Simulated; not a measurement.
System: PNO.

Space group Cc; not relaxed (largest force 0.5 eV/Å); the calculation finds a residual pressure of about 8 GPa at this fixed cell. The cell comes from a database of computed structures, not from a measurement.

```xyz
12
Lattice="-6.5560 0.0000 0.0000 0.0000 6.5722 0.0000 3.0286 0.0000 -3.4889" Properties=species:S:1:pos:R:3 pbc="T T T"
P    -1.0999    4.2059   -3.4883
P     2.1781    0.9198   -3.4883
P    -2.6142    2.3663   -1.7438
P     0.6638    5.6524   -1.7438
N    -3.8724    2.1021   -2.6179
N    -0.5944    5.3882   -2.6179
N    -5.3867    4.4702   -0.8735
N    -2.1087    1.1841   -0.8735
O    -2.9022    3.6728   -0.8715
O     0.3758    0.3867   -0.8715
O    -1.3879    2.8994   -2.6160
O     1.8901    6.1855   -2.6160
```

All numbers below come from DFT PBE, scalar-relativistic, plane waves, PAW.

Q: Which states lie at the band edges, or at the Fermi level if it is a metal?

A: It is gapped, with a Kohn–Sham gap of 5.2 eV at the computed k-points.
- The top of the valence band: N 2p (85 %) and O 2p (10 %) by Löwdin projection on a minimal orbital set; in space N about 85 %, O about 10 % and P little.
- The bottom of the conduction band: P 3p (70 %), O 2s (10 %) and O 2p (10 %) by Löwdin projection on a minimal orbital set; in space N about 50 %, O about 35 % and P about 15 %. The two measures disagree here: the projection uses a minimal set of atomic orbitals, while the spatial cells share out diffuse density by volume.

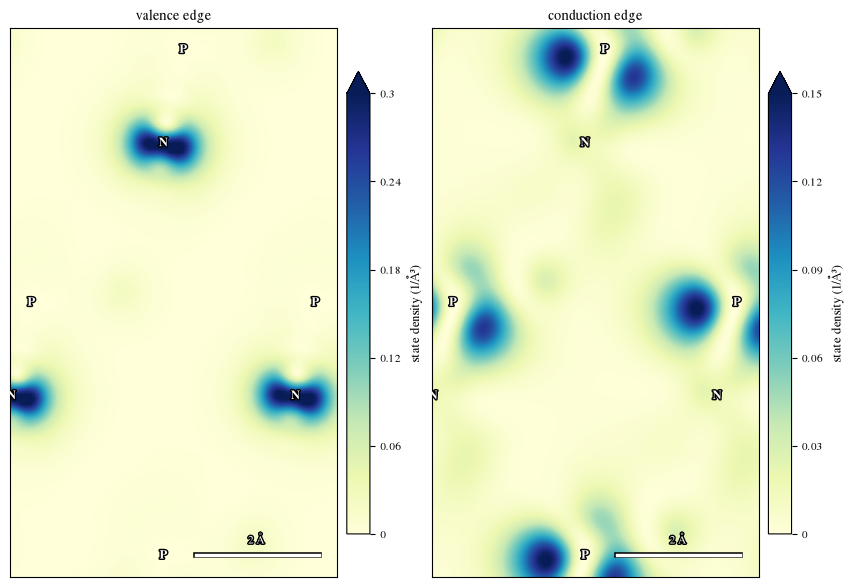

Computed densities of these states (windows −0.6 to 0.0 eV and +5.2 to +5.8 eV about the valence-band maximum) on the (110) plane of the conventional cell.

The plotted fields are those of the smooth pseudo-waves, so they aren't physical inside the PAW spheres.

Cost of the run: 17 s on 2 threads of Arm Neoverse N1, on a shared host, peak memory 0.43 GiB.
